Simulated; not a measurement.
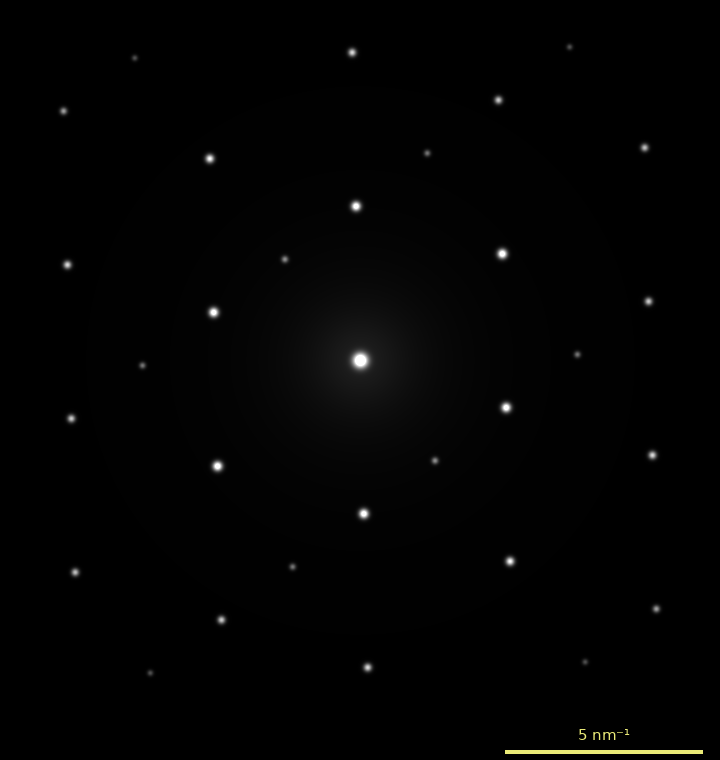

The pattern is a kinematic simulation for 80 kV electrons (no multiple scattering; isotropic B = 0.5 Å²).

It belongs to Sc3InN, space group Pm-3m (No. 221), a = 4.416 Å. Structure: the end point of a relaxation with DFT PBEsol, scalar-relativistic, plane waves, PAW.

```cif
data_structure
_symmetry_space_group_name_H-M 'Pm-3m'
_symmetry_Int_Tables_number 221
_cell_length_a 4.4156
_cell_length_b 4.4156
_cell_length_c 4.4156
_cell_angle_alpha 90.000
_cell_angle_beta 90.000
_cell_angle_gamma 90.000
_cell_volume 86.09
loop_
_atom_site_label
_atom_site_type_symbol
_atom_site_symmetry_multiplicity
_atom_site_Wyckoff_symbol
_atom_site_fract_x
_atom_site_fract_y
_atom_site_fract_z
_atom_site_occupancy
Sc1 Sc 3 c 0.50000 0.50000 0.00000 1
In1 In 1 a 0.00000 0.00000 0.00000 1
N1 N 1 b 0.50000 0.50000 0.50000 1
```

**Which low-index zone axis gives this pattern?**

The spots form a rectangular net whose two shortest vectors correspond to d = 4.42 Å and 3.12 Å, 90.0° apart. They index as 0 0 1 (itself too weak to see) and 1 -1 0, so the zone axis is [110] (or an equivalent direction of <110>).

Cost: the PBEsol cell relaxation behind this (5 atoms in its input) took 37 s of wall time on one thread of Arm Neoverse V1, with a peak memory of 0.4 GiB. The command was `dft run input.yaml --threads 1 --pin off --max-ram 2560MiB --backend cpu --events-out ev --progress --plain --runs-dir out`. The host was shared, and the program was a development build.
